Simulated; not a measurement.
**Run report: Ni₂Si, geometry relaxation (part 2 of 2)**

Ni₂Si (Pnma, 12 atoms in the cell); DFT PBE, scalar-relativistic, plane waves, PAW, no spin polarisation; cutoff 420 eV, 8×10×6 k-mesh, Gaussian smearing of 0.1 eV. The structure derives from an entry of the Crystallography Open Database.

Geometry of the input (Å; fractional positions):
```
4.9900  0.0000  0.0000
0.0000  3.7200  0.0000
0.0000  0.0000  7.0300
Si 0.2860  0.7500  0.6140
Si 0.7140  0.2500  0.3860
Si 0.2140  0.2500  0.1140
Si 0.7860  0.7500  0.8860
Ni 0.9580  0.7500  0.2030
Ni 0.0420  0.2500  0.7970
Ni 0.5420  0.2500  0.7030
Ni 0.4580  0.7500  0.2970
Ni 0.8250  0.7500  0.5630
Ni 0.1750  0.2500  0.4370
Ni 0.6750  0.2500  0.0630
Ni 0.3250  0.7500  0.9370
```

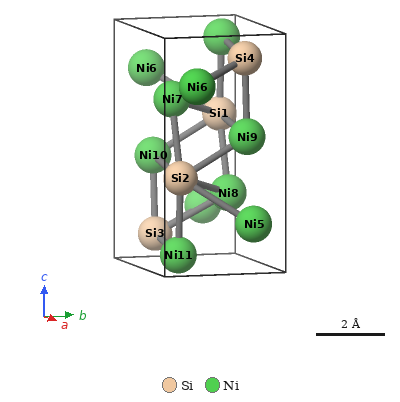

**Figure 1.** The geometry at step 3 of the log (ball-and-stick view of the cell of the calculation, seen slightly off an axis; atoms are numbered from 1 in the order of the input).

Output, continued
```
--- Forces (eV/Å), atoms counted from 1 ---
  atom   1  Si     0.00246620    -0.00000000    -0.00012727
  atom   2  Si    -0.00246620     0.00000000     0.00012727
  atom   3  Si    -0.00246620    -0.00000000    -0.00012727
  atom   4  Si     0.00246620     0.00000000     0.00012727
  atom   5  Ni    -0.00185449     0.00000000     0.00199132
  atom   6  Ni     0.00185449    -0.00000000    -0.00199132
  atom   7  Ni     0.00185449     0.00000000     0.00199132
  atom   8  Ni    -0.00185449    -0.00000000    -0.00199132
  atom   9  Ni    -0.00169120     0.00000000     0.00053359
  atom  10  Ni     0.00169120     0.00000000    -0.00053359
  atom  11  Ni     0.00169120     0.00000000     0.00053359
  atom  12  Ni    -0.00169120     0.00000000    -0.00053359
  max |Σ_I F_I| component: 6.07e-18 eV/Å
--- Stress (GPa, compression-positive) ---
        0.020309       0.000000       0.000000
        0.000000       0.029735       0.000000
        0.000000       0.000000      -0.019258
  P = ⅓ Tr σ = 0.0103 GPa (0.103 kbar)
--- Band table (eV; the first three rows and the last of 120) ---
  k-point 0: bands = ["-86.5723", "-86.5719", "-86.5675", "-86.5675", "-86.4184", "-86.4181", "-86.4121", "-86.4120", "-47.0452", "-47.0429", "-47.0410", "-47.0372", "-47.0017", "-46.9919", "-46.9756", "-46.9676", "-46.9458", "-46.9432", "-46.9189", "-46.9169", "-46.8982", "-46.8971", "-46.8961", "-46.8954", "-46.8376", "-46.8343", "-46.8008", "-46.8003", "-46.7772", "-46.7710", "-46.7417", "-46.7411", "4.3802", "6.9461", "6.9905", "8.7791", "10.3717", "10.8502", "11.5958", "11.9729", "12.2845", "12.3537", "12.6077", "12.6584", "12.8578", "12.9285", "13.0782", "13.2366", "13.5693", "13.6241", "13.7172", "13.7942", "13.8641", "13.8815", "14.2936", "14.3953", "14.4262", "14.5895", "14.6309", "14.7548", "14.8400", "14.9045", "15.0580", "15.0844", "15.1143", "15.1403", "15.1432", "15.2633", "15.3769", "15.3867", "15.4174", "15.6073", "15.6581", "15.7269", "15.7960", "15.8904", "16.0366", "16.0654", "16.3827", "16.7636", "17.6350", "17.8409", "18.8364", "19.2220", "19.4475", "19.8696", "20.5364", "20.5595", "21.1195", "21.5075", "22.0453", "22.1874", "23.1124", "23.2439", "23.4069", "24.6294"]
  k-point 1: bands = ["-86.5723", "-86.5719", "-86.5675", "-86.5675", "-86.4184", "-86.4181", "-86.4121", "-86.4120", "-47.0452", "-47.0434", "-47.0404", "-47.0373", "-47.0012", "-46.9929", "-46.9748", "-46.9679", "-46.9456", "-46.9434", "-46.9187", "-46.9170", "-46.8981", "-46.8972", "-46.8960", "-46.8954", "-46.8374", "-46.8345", "-46.8007", "-46.8003", "-46.7768", "-46.7714", "-46.7417", "-46.7412", "4.4603", "6.2538", "7.6861", "8.7866", "10.4085", "10.9069", "11.4033", "11.9272", "12.2356", "12.3148", "12.6550", "12.8129", "12.8521", "12.8954", "13.0418", "13.2829", "13.5424", "13.6037", "13.6092", "13.7403", "13.9171", "14.0215", "14.2480", "14.3524", "14.3706", "14.5082", "14.7667", "14.7670", "14.7986", "14.8557", "15.0630", "15.1242", "15.1274", "15.2198", "15.2371", "15.2602", "15.3615", "15.4141", "15.4361", "15.6259", "15.6553", "15.7289", "15.8182", "15.8633", "16.0264", "16.2387", "16.3124", "16.7239", "17.5645", "17.7840", "18.2297", "18.7615", "20.2100", "20.4975", "20.5217", "20.5286", "20.9895", "21.5170", "21.8136", "22.4637", "23.1279", "23.3450", "23.4224", "24.5335"]
  k-point 2: bands = ["-86.5722", "-86.5720", "-86.5675", "-86.5675", "-86.4183", "-86.4182", "-86.4121", "-86.4120", "-47.0450", "-47.0441", "-47.0394", "-47.0378", "-46.9998", "-46.9951", "-46.9728", "-46.9690", "-46.9452", "-46.9439", "-46.9183", "-46.9173", "-46.8980", "-46.8975", "-46.8958", "-46.8955", "-46.8368", "-46.8351", "-46.8007", "-46.8004", "-46.7756", "-46.7725", "-46.7416", "-46.7413", "4.6985", "5.6137", "8.2903", "8.7783", "10.5115", "11.0419", "11.1028", "11.7371", "12.1803", "12.4024", "12.5448", "12.6977", "12.9842", "13.0058", "13.0637", "13.3551", "13.4159", "13.5101", "13.5470", "13.6639", "13.9906", "14.1571", "14.2281", "14.3037", "14.3661", "14.4651", "14.7637", "14.7734", "14.8607", "14.8700", "15.0509", "15.0845", "15.1576", "15.2466", "15.3124", "15.3309", "15.3608", "15.4933", "15.5024", "15.6317", "15.7066", "15.7121", "15.8260", "15.9906", "16.0287", "16.1322", "16.6276", "16.6489", "16.8546", "17.9459", "18.1087", "18.2720", "20.1232", "20.2068", "20.8834", "21.1205", "21.1576", "21.5274", "21.9509", "23.1429", "23.2270", "23.3731", "23.7286", "24.0211"]
  k-point 119: bands = ["-86.5697", "-86.5697", "-86.5697", "-86.5697", "-86.4152", "-86.4152", "-86.4152", "-86.4152", "-47.0421", "-47.0421", "-47.0421", "-47.0421", "-46.9873", "-46.9873", "-46.9873", "-46.9873", "-46.9370", "-46.9370", "-46.9370", "-46.9370", "-46.8891", "-46.8891", "-46.8891", "-46.8891", "-46.8151", "-46.8151", "-46.8151", "-46.8151", "-46.7604", "-46.7604", "-46.7604", "-46.7604", "7.8291", "7.8291", "7.8291", "7.8291", "9.9282", "9.9282", "9.9282", "9.9282", "12.6114", "12.6114", "12.6114", "12.6114", "13.0552", "13.0552", "13.0552", "13.0552", "13.6283", "13.6283", "13.6283", "13.6283", "14.0534", "14.0534", "14.0534", "14.0534", "14.4339", "14.4339", "14.4339", "14.4339", "14.8253", "14.8253", "14.8253", "14.8253", "15.0432", "15.0432", "15.0432", "15.0432", "15.2787", "15.2787", "15.2787", "15.2787", "15.5717", "15.5717", "15.5717", "15.5717", "16.2734", "16.2734", "16.2734", "16.2734", "17.4735", "17.4735", "17.4735", "17.4735", "19.5455", "19.5455", "19.5455", "19.5455", "22.2169", "22.2169", "22.2169", "22.2169", "23.6866", "23.6866", "23.6866", "23.6866"]
--- Relaxed structure (4 steps of the walk, 4 accepted, 1 SCFs on fresh bases) ---
  F+E_penalty+E_count = -49267.58582360 eV   max|allowed force component| = 2.466e-3 eV/Å   (the final SCF, on the basis selected at the relaxed cell)
  cell:  # Å, volume = 132.5568 Å³
    - [5.022061724179897, 0.0, 0.0]
    - [0.0, 3.7299093870213733, 0.0]
    - [0.0, 0.0, 7.076553548075214]
  atoms:
    - { symbol: Si, position: [0.2867796955519569, 0.7499999999999998, 0.6147108563662196] }
    - { symbol: Si, position: [0.7132203044480429, 0.24999999999999994, 0.38528914363378025] }
    - { symbol: Si, position: [0.21322030444804296, 0.24999999999999994, 0.11471085636621967] }
    - { symbol: Si, position: [0.7867796955519569, 0.7499999999999998, 0.8852891436337801] }
    - { symbol: Ni, position: [0.959395978609213, 0.7499999999999998, 0.20384092575403692] }
    - { symbol: Ni, position: [0.040604021390786955, 0.24999999999999994, 0.7961590742459631] }
    - { symbol: Ni, position: [0.5406040213907869, 0.24999999999999994, 0.7038409257540368] }
    - { symbol: Ni, position: [0.45939597860921305, 0.7499999999999998, 0.29615907424596294] }
    - { symbol: Ni, position: [0.83057919502509, 0.7499999999999998, 0.5603012869037645] }
    - { symbol: Ni, position: [0.16942080497490972, 0.24999999999999994, 0.4396987130962353] }
    - { symbol: Ni, position: [0.6694208049749096, 0.24999999999999994, 0.06030128690376452] }
    - { symbol: Ni, position: [0.33057919502509014, 0.7499999999999998, 0.9396987130962355] }
```

Trajectory as extended XYZ (Å, eV, eV/Å), 5 frames, from step=1 to step=5
```
12
Lattice="4.9900 0.0000 0.0000 0.0000 3.7200 0.0000 0.0000 0.0000 7.0300" Properties=species:S:1:pos:R:3:forces:R:3 step=1 energy=-49267.53756 pressure_GPa=3.40
Si    1.4271    2.7900    4.3164   -0.0281   0.0000  -0.0516
Si    3.5629    0.9300    2.7136    0.0281   0.0000   0.0516
Si    1.0679    0.9300    0.8014    0.0281   0.0000  -0.0516
Si    3.9221    2.7900    6.2286   -0.0281   0.0000   0.0516
Ni    4.7804    2.7900    1.4271    0.1017   0.0000   0.1958
Ni    0.2096    0.9300    5.6029   -0.1017   0.0000  -0.1958
Ni    2.7046    0.9300    4.9421   -0.1017   0.0000   0.1958
Ni    2.2854    2.7900    2.0879    0.1017   0.0000  -0.1958
Ni    4.1167    2.7900    3.9579    0.2736   0.0000  -0.2350
Ni    0.8732    0.9300    3.0721   -0.2736   0.0000   0.2350
Ni    3.3683    0.9300    0.4429   -0.2736   0.0000  -0.2350
Ni    1.6218    2.7900    6.5871    0.2736   0.0000   0.2350
12
Lattice="5.0077 0.0000 0.0000 0.0000 3.7289 0.0000 0.0000 0.0000 7.0459" Properties=species:S:1:pos:R:3:forces:R:3 step=2 energy=-49267.57014 pressure_GPa=1.57
Si    1.4342    2.7967    4.3274   -0.0249   0.0000  -0.0349
Si    3.5734    0.9322    2.7185    0.0249   0.0000   0.0349
Si    1.0696    0.9322    0.8044    0.0249   0.0000  -0.0349
Si    3.9381    2.7967    6.2415   -0.0249   0.0000   0.0349
Ni    4.8005    2.7967    1.4338    0.0616   0.0000   0.1078
Ni    0.2072    0.9322    5.6122   -0.0616   0.0000  -0.1078
Ni    2.7110    0.9322    4.9567   -0.0616   0.0000   0.1078
Ni    2.2967    2.7967    2.0892    0.0616   0.0000  -0.1078
Ni    4.1412    2.7967    3.9596    0.1721   0.0000  -0.1398
Ni    0.8665    0.9322    3.0863   -0.1721   0.0000   0.1398
Ni    3.3703    0.9322    0.4366   -0.1721   0.0000  -0.1398
Ni    1.6373    2.7967    6.6093    0.1721   0.0000   0.1398
12
Lattice="5.0228 0.0000 0.0000 0.0000 3.7335 0.0000 0.0000 0.0000 7.0678" Properties=species:S:1:pos:R:3:forces:R:3 step=3 energy=-49267.58487 pressure_GPa=0.00
Si    1.4416    2.8001    4.3424   -0.0074   0.0000  -0.0034
Si    3.5812    0.9334    2.7254    0.0074   0.0000   0.0034
Si    1.0698    0.9334    0.8085    0.0074   0.0000  -0.0034
Si    3.9530    2.8001    6.2593   -0.0074   0.0000   0.0034
Ni    4.8187    2.8001    1.4428    0.0093   0.0000   0.0005
Ni    0.2042    0.9334    5.6251   -0.0093   0.0000  -0.0005
Ni    2.7156    0.9334    4.9767   -0.0093   0.0000   0.0005
Ni    2.3073    2.8001    2.0911    0.0093   0.0000  -0.0005
Ni    4.1693    2.8001    3.9618    0.0202   0.0000  -0.0110
Ni    0.8536    0.9334    3.1060   -0.0202   0.0000   0.0110
Ni    3.3650    0.9334    0.4279   -0.0202   0.0000  -0.0110
Ni    1.6578    2.8001    6.6399    0.0202   0.0000   0.0110
12
Lattice="5.0221 0.0000 0.0000 0.0000 3.7299 0.0000 0.0000 0.0000 7.0766" Properties=species:S:1:pos:R:3:forces:R:3 step=4 energy=-49267.58515 pressure_GPa=0.01
Si    1.4402    2.7974    4.3500    0.0025   0.0000  -0.0001
Si    3.5818    0.9325    2.7265   -0.0025   0.0000   0.0001
Si    1.0708    0.9325    0.8118   -0.0025   0.0000  -0.0001
Si    3.9513    2.7974    6.2648    0.0025   0.0000   0.0001
Ni    4.8181    2.7974    1.4425   -0.0019   0.0000   0.0021
Ni    0.2039    0.9325    5.6341    0.0019   0.0000  -0.0021
Ni    2.7149    0.9325    4.9808    0.0019   0.0000   0.0021
Ni    2.3071    2.7974    2.0958   -0.0019   0.0000  -0.0021
Ni    4.1712    2.7974    3.9650   -0.0017   0.0000   0.0005
Ni    0.8508    0.9325    3.1116    0.0017   0.0000  -0.0005
Ni    3.3619    0.9325    0.4267    0.0017   0.0000   0.0005
Ni    1.6602    2.7974    6.6498   -0.0017   0.0000  -0.0005
12
Lattice="5.0221 0.0000 0.0000 0.0000 3.7299 0.0000 0.0000 0.0000 7.0766" Properties=species:S:1:pos:R:3:forces:R:3 step=5 energy=-49267.58582 pressure_GPa=0.01
Si    1.4402    2.7974    4.3500    0.0025   0.0000  -0.0001
Si    3.5818    0.9325    2.7265   -0.0025   0.0000   0.0001
Si    1.0708    0.9325    0.8118   -0.0025   0.0000  -0.0001
Si    3.9513    2.7974    6.2648    0.0025   0.0000   0.0001
Ni    4.8181    2.7974    1.4425   -0.0019   0.0000   0.0020
Ni    0.2039    0.9325    5.6341    0.0019   0.0000  -0.0020
Ni    2.7149    0.9325    4.9808    0.0019   0.0000   0.0020
Ni    2.3071    2.7974    2.0958   -0.0019   0.0000  -0.0020
Ni    4.1712    2.7974    3.9650   -0.0017   0.0000   0.0005
Ni    0.8508    0.9325    3.1116    0.0017   0.0000  -0.0005
Ni    3.3619    0.9325    0.4267    0.0017   0.0000   0.0005
Ni    1.6602    2.7974    6.6498   -0.0017   0.0000  -0.0005
```

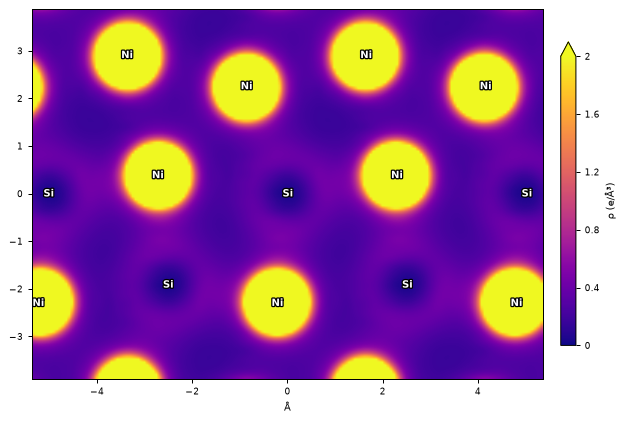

**Figure 2.** Valence pseudo-density on the (010) plane of the conventional cell. Atoms in the plane: Si and Ni. Si–Ni (2.31 Å): the density is about 0.46 e/Å³ at the midpoint. Si–Ni (2.42 Å): ρ is about 0.4 e/Å³ halfway. Away from the nuclei the density in this plane falls to 0.16 e/Å³ at its lowest. The plotted fields are those of the smooth pseudo-waves, so they aren't physical inside the PAW spheres.

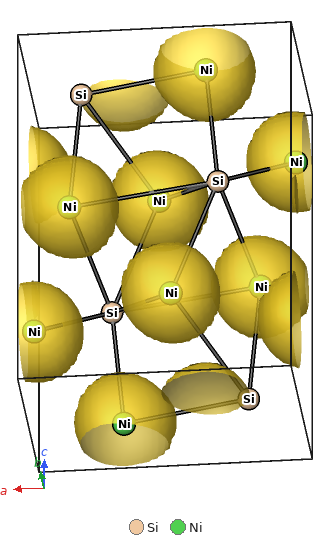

**Figure 3.** Isosurface of the valence electron density at 0.6 e/Å³ (yellow), seen at an oblique angle. Sticks mark near contacts. The outline is the cell set on symmetry axes. At this value the density breaks into separate islands; it holds about 80 % of the electrons treated as valence (semicore included). It is pinched off along the Si–Ni (2.31 Å), Si–Ni (2.42 Å) and Si–Ni (2.58 Å) contacts. On the grid the lowest density along these lines, outside the cores, is 0.44 e/Å³ (Si–Ni, 2.31 Å), 0.39 e/Å³ (Si–Ni, 2.42 Å) and 0.31 e/Å³ (Si–Ni, 2.58 Å).

Key numbers

| quantity | value |
| --- | --- |
| outcome | converged |
| space group (tolerance 0.01 Å) | Pnma (62) |
| electrons treated | 160 |
| free energy | −49267.5858 eV |
| Fermi energy | 16.982 eV |
| gap on the k-point mesh | none (metallic) |
| pressure | 0.01 GPa |
| final volume | 132.56 Å³ |
| largest force (length of the vector) at the end | 0.003 eV/Å |
| final cell | a = 5.022 Å, b = 3.730 Å, c = 7.077 Å, α = 90.00°, β = 90.00°, γ = 90.00° |
| wall time | 7.5 min (CPU time 15 min) |
| peak memory | 1.3 GiB |

The run has no spin polarisation, so a magnetic state may lie lower.

Hardware used: 2 threads of Intel Xeon at 2.5 GHz (Skylake/Cascade Lake). The host was shared with other jobs. The program was a development build.
